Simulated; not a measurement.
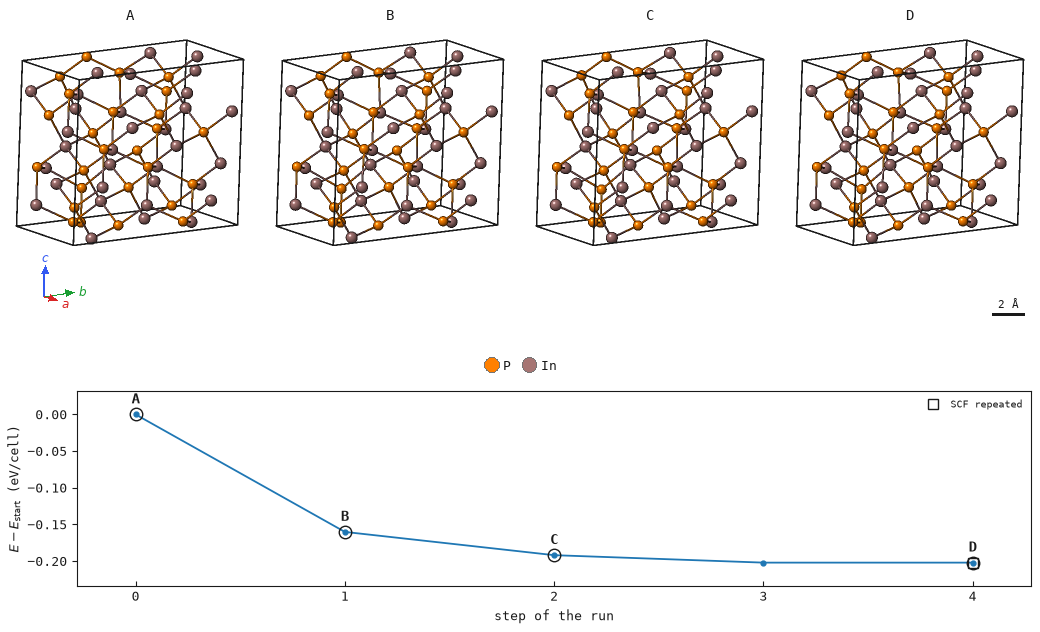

Frames of a relaxation of a defect cell of composition In23P25 (cell charge +2), marked on the history of the run. The picture is a ball-and-stick view of the cell of the calculation, seen slightly off an axis.

Case: P on a In site (b), charge +2, atoms relaxed at the host's cell.

These are results of an electronic-structure code, DFT PBE, scalar-relativistic, plane waves, PAW, not measurements. (plane-wave cutoff 420 eV; k-point mesh 2 × 2 × 2; occupations gaussian; smearing width 0.01 eV; mesh shifted by (0.5, 0.5, 0.5); no spin polarisation; atoms relaxed in a fixed cell; force threshold 0.025 eV/Å; at most 45 steps)

Question: What happens along the run?

Answer: The energy falls by 0.202 eV per cell of the calculation in 3 accepted moves (4 points after the start). The largest force component goes from 0.87 to 0.017 eV/Å. 1 step only repeated the SCF at the same geometry. The atom that moves furthest is a P atom (0.13 Å along [1 1 1]). Largest moves by element: P 0.13 Å, In 0.05 Å. The cell stays as it was. Near-neighbour distances that change, for instance: P–P 2.442 → 2.299 Å, P–P 2.357 → 2.279 Å, In–P 2.626 → 2.692 Å, In–P 2.658 → 2.708 Å. Among the angles between lasting bonds that change: P–In–P 110.2° → 112.3°. The run took 2.5 min on 4 threads of AMD EPYC 7B13 (Zen 3), with other jobs on the host, peak memory 3.2 GiB. From step 0 to 1: a P atom moves most (0.08 Å), energy −0.160 eV per cell of the calculation. From step 1 to 2: a P atom moves most (0.08 Å), energy −31.7 meV per cell of the calculation. From step 2 to 4: P atoms move most (0.02 Å), energy −10.2 meV per cell of the calculation.

```csv
step,"E − E(0), meV/atom","largest force component, eV/Å",note
0,0.00,0.8743,
1,-3.34,0.3718,
2,-4.00,0.2022,
3,-4.21,0.0171,
4,-4.21,0.0170,"same geometry, SCF repeated"
```

Limits of the set-up: the cell is charged, on a uniform background, and energies carry no finite-size correction.
